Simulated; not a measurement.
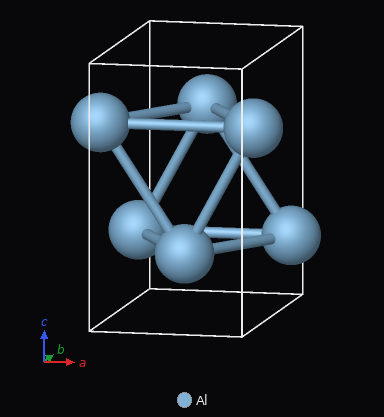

Structure drawing (ball-and-stick), viewed slightly off an axis. Atoms at the boundary of the conventional unit cell (the box) are drawn once for each face, edge or corner they touch.

A stick is drawn for Al–Al up to 2.95 Å (cut-off distances).

How many atoms does the box hold, once sharing is allowed for?

4 (aluminium), counting shared atoms by their share.

What kind of lattice is this?

Base-centred orthorhombic.

Determine the space group.

Cmcm (No. 63), with Al on 4c.

How far does the bonding extend?

The bonds build a three-dimensional framework.

Provenance: a structure listed in the Materials Project. The cell was then strained or its atoms displaced on purpose. It was run through an electronic-structure code as a DFT input.

Cost: the PBE+D3(BJ) single point behind this (2 atoms in its input) took 2.6 s of wall time on one thread of AMD EPYC 9R45 (Zen 5), with a peak memory of 0.42 GiB. The host was shared with other jobs. The program was a development build.
